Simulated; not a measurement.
Consider this structure.

```xyz
6
Lattice="3.5595 0.0000 0.0000 -1.7797 3.0826 0.0000 0.0000 0.0000 15.4199" Properties=species:S:1:pos:R:3 pbc="T T T"
Te    0.0000    2.0551   13.3789
Te    1.7797    1.0275    2.0409
Te    1.7797    1.0275    5.6690
Te    0.0000    2.0551    9.7509
W     0.0000    2.0551    3.8550
W     1.7797    1.0275   11.5649
```

Question: Say what kind of structure these coordinates give.

Answer: The solid is Te2W. Space group: P6_3/mmc (No. 194). Lattice: primitive hexagonal. The structure type is 2H molybdenite (MoS₂) type. Cell content: 4 Te, 2 W, that is 2 formula units. The polyhedra are WTe6 trigonal prisms; they share edges. Te is coordinated by three W in a trigonal pyramidal arrangement at 2.74 Å. The W atoms are each bonded to six Te in a trigonal prismatic arrangement at 2.74 Å. Some metal-metal contacts may not be counted. The contacts within bonding distance build Te2W layers parallel to (001).

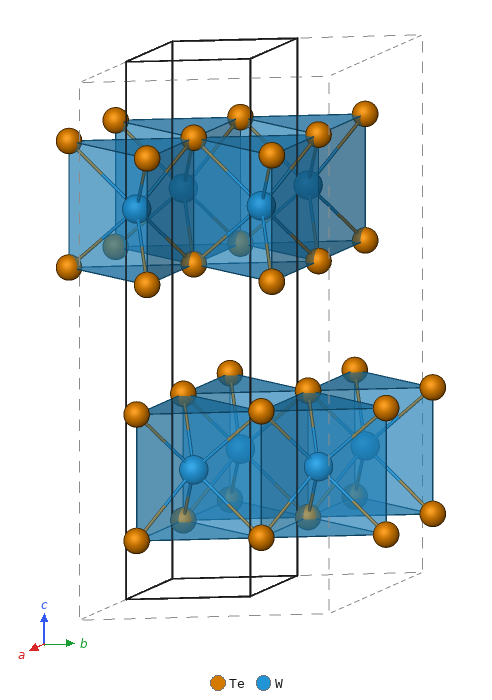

Shown here is a polyhedral view of the crystal, taken slightly off an axis. The picture spans 2×2×1 cells, one conventional unit cell being drawn with solid lines. Some atoms of the next cells are drawn as well. Colours: tellurium orange, tungsten blue.

It goes back to a structure listed in the Materials Project. This is the structure after a relaxation with DFT PBE, scalar-relativistic, plane waves, PAW.

Cost: the PBE cell relaxation behind this (6 atoms in its input) took 2.1 min (wall time) on one thread of Arm Neoverse V2, with a peak memory of 0.57 GiB. The command was `dft run input.yaml --threads 1 --pin off --max-ram 2560MiB --backend cpu --events-out ev --progress --plain --runs-dir out`. The host was shared with other jobs. The program was a development build.
